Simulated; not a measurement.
Read the following structure.

```yaml
crystal:
  lattice:
    - [2.58027, 0.00000, 0.00000]
    - [0.00000, 2.58027, 0.00000]
    - [0.00000, 0.00000, 2.58027]
  atoms:
    - { symbol: Co, position: [0.00000, 0.00000, 0.00000] }
    - { symbol: Co, position: [0.50000, 0.50000, 0.50000] }
```

> Interpret the file: composition, symmetry and coordination.

The element is cobalt. It is body-centred cubic, space group Im-3m (No. 229). Prototype: body-centred cubic (W type). The cell holds two atoms. The Co atoms are each bonded to eight Co in a cubic arrangement at 2.23 Å. Some metal-metal contacts may not be counted. The bonds build a three-dimensional framework.

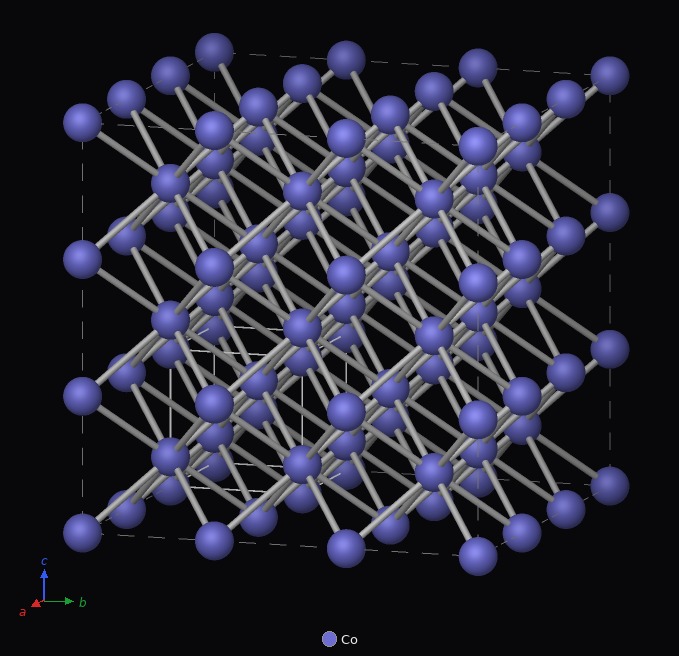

The figure gives a ball-and-stick picture of the atoms, viewed slightly off an axis. The drawing covers 3×3×3 cells, and the solid lines enclose one conventional unit cell. Colours: cobalt blue.

It derives from a structure listed in the Materials Project. The cell was then strained or its atoms displaced on purpose. It went into a calculation with the program.

At this level of theory the cell isn't at rest (compressed, at 95 GPa), so its distances can differ from those at equilibrium, the more so the softer the solid.

The PBE single point behind this took 10 s of wall time on one thread (processor not recorded). The program was a development build.
